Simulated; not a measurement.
A series of calculations on SnS2 and related structures

### Relaxation

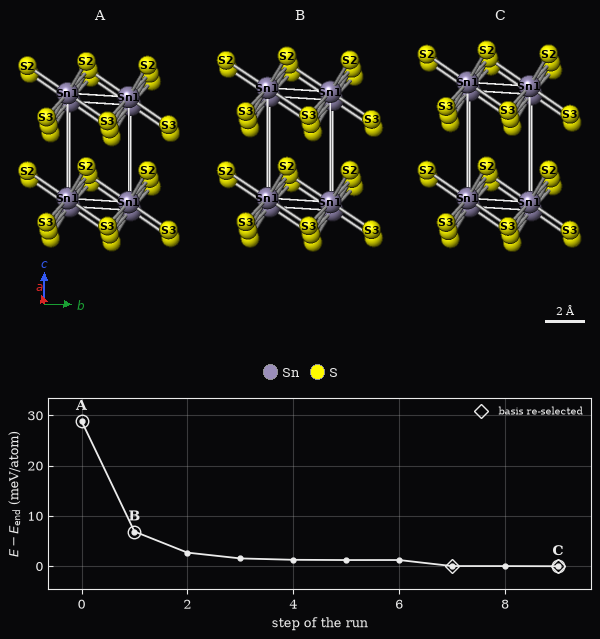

Frames of a relaxation of solid SnS$_{2}$ (set up in P-3m1), marked on the history of the run. Style: ball-and-stick. Shown: the cell of the calculation, from a free direction.

Computed with an electronic-structure code, DFT PBEsol, scalar-relativistic, plane waves, PAW. Settings: plane-wave cutoff 420 eV; k-point mesh 12 × 12 × 6; occupations gaussian; smearing width 0.02 eV; no spin polarisation; cell and atoms relaxed; force threshold 0.005 eV/Å; at most 80 steps.

Describe the path.

Answer. The energy falls by 28.9 meV per atom in 7 accepted moves (9 points after the start). Largest force component: 0.35 eV/Å at the start, 0.00037 eV/Å at the end. The pressure goes from 5.57 to 0.00 GPa. At 2 points the geometry stayed and the basis and grid were re-selected for the new cell (energy shift of 1.2 meV per atom at most each time). The largest moves relative to the cell, 0.13 Å, are those of S2 and S3. S2 goes along −c. Sn stays in place. Cell: a = b 3.598 → 3.651 Å (+1.5 %), c 5.494 → 6.059 Å (+10.3 %). Volume +13.6 %. Among the contacts that change: Sn1–S2 2.533 → 2.572 Å. The space group stays P-3m1 (No. 164). The run took 85 s on 1 thread of Intel(R) Xeon(R) Platinum 8259CL CPU @ 2.50GHz (Skylake/Cascade Lake), with other jobs on the host, peak memory 0.48 GiB. Energy changes below include the shifts from bases selected anew. From step 0 to 1: S atoms move most (0.07 Å), volume +11.3 %, energy −22.0 meV per atom. From step 1 to 9: S atoms move most (0.05 Å), volume +2.0 %, energy −6.9 meV per atom.

```
step  E − E(0), meV/atom  largest force component, eV/Å  pressure, GPa  volume, Å³/atom                      note
   0                0.00                         0.3514           5.57           20.535                          
   1              -22.00                         0.0531          -0.83           22.852                          
   2              -26.20                         0.0395          -0.25           22.623                          
   3              -27.35                         0.0051           0.23           22.748                          
   4              -27.63                         0.0063           0.20           22.974                          
   5              -27.68                         0.0102           0.02           23.159                          
   6              -27.67                         0.0013           0.01           23.208                          
   7              -28.87                         0.0014           0.02           23.208  same geometry, new basis
   8              -28.88                         0.0004           0.00           23.319                          
   9              -28.91                         0.0004           0.00           23.319  same geometry, new basis
```

### Relaxation

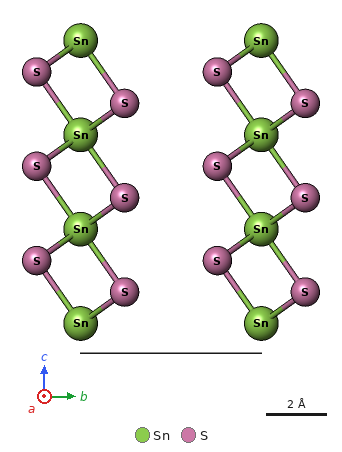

Starting structure of a slab of composition Sn2S3 (cut from the P-3m1 phase). A ball-and-stick model of the cell of the calculation, outlined in the plane, without the vacuum, seen along the a axis.

Case: (1 0 0) slab, atoms relaxed. The slab is the (1 0 0) face of SnS2.

Theory: DFT PBEsol, scalar-relativistic, plane waves, PAW.

Input
```yaml
crystal:
  lattice:
    - [3.6513143021, 0.0, 0.0]
    - [0.0, 6.0589189091, 0.0]
    - [0.0, 0.0, 24.4863928284]
  atoms:
    - { symbol: Sn, position: [0.5, 0.0, 0.3062925623] }
    - { symbol: S, position: [0.0, 0.2432430384, 0.3493386595] }
    - { symbol: S, position: [0.5, 0.7567569616, 0.3923847568] }
    - { symbol: Sn, position: [0.0, 0.0, 0.4354308541] }
    - { symbol: S, position: [0.5, 0.2432430384, 0.4784769514] }
    - { symbol: S, position: [0.0, 0.7567569616, 0.5215230486] }
    - { symbol: Sn, position: [0.5, 0.0, 0.5645691459] }
    - { symbol: S, position: [0.0, 0.2432430384, 0.6076152432] }
    - { symbol: S, position: [0.5, 0.7567569616, 0.6506613405] }
    - { symbol: Sn, position: [0.0, 0.0, 0.6937074377] }
basis:
  ecutwfc: 420
kpoints:
  mp_grid: { grid: [7, 5, 1] }
hamiltonian:
  xc: pbesol
scf:
  occupations: { method: gaussian, width: 0.05 }
output:
  forces: true
  eigenvalues: true
  write_density: true
  write_potential: true
  elf: true
  volumetric_format: npy
relax:
  adjacent_minimum: "off"
  f_tol: 0.02
  max_steps: 60
efield:
  axis: 3
  dipole_correction: true
  ramp_width: 0.04
```

Run as
```bash
dft run input.yaml --threads 1 --pin off --max-ram 2560MiB --backend cpu --events-out ev --progress --plain --runs-dir out
```

### What does the optimiser find from here?

Over 3 accepted moves (4 points after the start) the energy falls by 10.9 meV per cell of the calculation. Largest force component: 0.2 eV/Å at the start, 0.018 eV/Å at the end. The line search rejected the trial step at point 1 of the run, counted from 0. The largest moves relative to the layer's centre, 0.14 Å, are those of Sn1 and Sn10. Sn1 goes at 76° to the normal (−c side). By element the largest moves are Sn 0.14 Å, S 0.13 Å. The cell stays as it was. Some distances before and after: S8–Sn10 2.572 → 2.591 Å, S2–Sn4 2.572 → 2.583 Å, S3–Sn4 2.572 → 2.568 Å.

After the run, drawn alike:

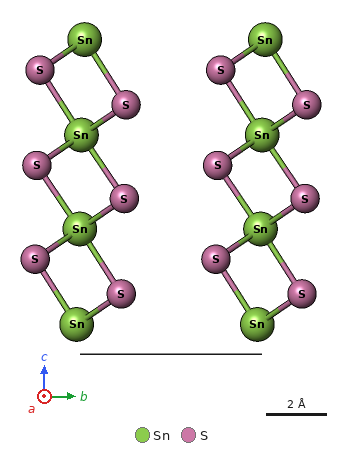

### A change

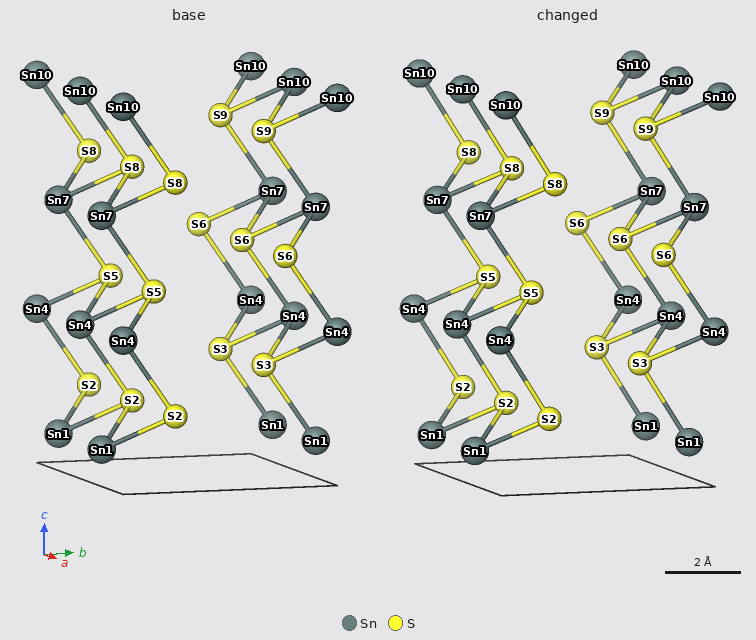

Left: a (1 0 0) slab of SnS2 as cut from the relaxed bulk. Right: the same structure after one change, at the same scale. A ball-and-stick model of the 2 × 1 repeat of the cell, outlined in the plane, without the vacuum, seen slightly off an axis.

Method: DFT PBEsol, scalar-relativistic, plane waves, PAW. (plane-wave cutoff 420 eV; occupations gaussian; no spin polarisation) The k-mesh is chosen for each cell (12×12×6, 7×5×1). Smearing widths differ between the runs.

The atoms of the slab are relaxed at the bulk's in-plane cell.

Q: And its effect?

A: The slab isn't stoichiometric; relaxing it gains 0.004 J/m². The top spacing, between the Sn and S planes, goes from 1.05 to 1.02 Å (−2.9 %), the bottom one (Sn to S) from 1.05 to 1.02 Å (−2.9 %). The cell stays as it was. The largest moves relative to the layer's centre, 0.14 Å, are those of Sn1 and Sn10. Sn1 goes at 76° to the normal (−c side). By element the largest moves are Sn 0.14 Å, S 0.13 Å. Some distances before and after: S–Sn 2.572 → 2.568 to 2.591 Å.
